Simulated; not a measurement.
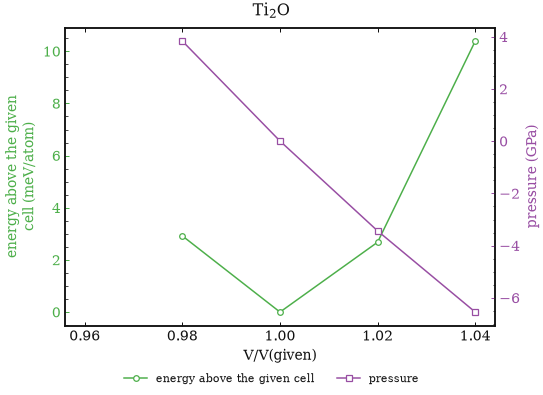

Plotted: energy above the given cell and pressure against V/V(given) for Ti₂O, space group P-3m1 (No. 164).

Cell as given: a = 2.980 Å, b = 2.980 Å, c = 4.803 Å, α = 90.00°, β = 90.00°, γ = 120.00°; 3 atoms.

How it was computed, with an electronic-structure code: plane-wave density functional theory, PAW datasets, Gaussian smearing 0.05 eV: equation of state, the given cell scaled in volume with shape and atoms relaxed at each volume (as far as symmetry leaves them free); third-order Birch-Murnaghan fit. Level: PBE, collinear spin. The state reached is without moments.

```
    setting    value
    PAW set   soft_2
wave cutoff   420 eV
     k mesh  14×14×8
```

V(given) is 12.31 Å³/atom.

The point at V/V(given) 0.96 is left out of the plot. What does the calculation give there?

```tsv
V/V(given)	energy above the given cell (meV/atom)	pressure (GPa)
0.96	12.03	8.1
```

Caveats: not tested for a lower state; in some of the runs the starting moments died away.

Run times: 5 of the runs behind this (inputs of 3 atoms) took 25 to 38 s of wall time each (median 27 s), on 2 threads of Arm Neoverse V2. The hosts were shared with other jobs. The program was a development build.
